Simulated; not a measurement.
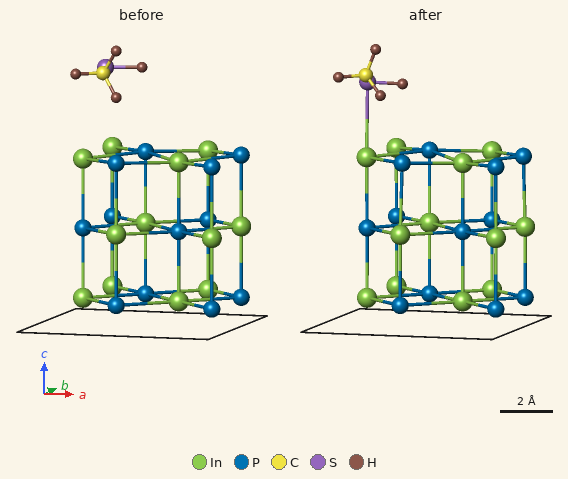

The structure of a slab of composition In$_{12}$P$_{12}$H$_{4}$CS (cut from the Fm-3m phase) before (left) and after (right) a constrained relaxation, at one scale.

The picture is a ball-and-stick view of the cell of the calculation, outlined in the plane, without the vacuum (origin shifted), seen slightly off an axis.

Case: 1 MeSH a cell, flat, over a top P site. The slab is the (1 0 0) face of InP with MeSH on it. 8 atoms are held fixed.

Method: DFT PBE+D3(BJ), scalar-relativistic, plane waves, PAW. (plane-wave cutoff 420 eV; k-point mesh 3 × 3 × 1; occupations gaussian; smearing width 0.1 eV; no spin polarisation; dipole correction; atoms relaxed in a fixed cell; force threshold 0.04 eV/Å; at most 100 steps)

Question: Summarise the run.

Answer: An H atom moves most: 1.23 Å at 55° to the normal (−c side). By element the largest moves are H 1.23 Å, S 1.10 Å, C 0.92 Å, P 0.12 Å, In 0.06 Å. The cell stays as it was. Among the contacts that change: In–S 3.693 → 2.921 Å, In–P 2.737 → 2.852 Å, In–P 2.737 → 2.638 Å, In–P 2.737 → 2.826 Å. New near contacts form, among them: In–S (3.69 → 2.92 Å). Among the angles between lasting bonds that change: C–S–H 92.6° → 97.9°, S–C–H 109.4° → 105.7°, In–P–In 89.9° → 86.4°. The energy falls by 0.287 eV per cell of the calculation in 16 accepted moves (18 points after the start). The largest force component left free by the constraints goes from 1.2 to 0.037 eV/Å. The line search rejected the trial step at point 17 of the run, counted from 0. 1 step only repeated the SCF at the same geometry. The forces were under the threshold at step 12 (counted from 0), but the run went on from there. The run took 8.3 min on 4 threads of Intel(R) Xeon(R) 6975P-C (Granite Rapids), on a shared host, peak memory 4.3 GiB.

Limits of the set-up: the periodic images lie only 7.7 Å apart, so the values are limited by the cell's size.
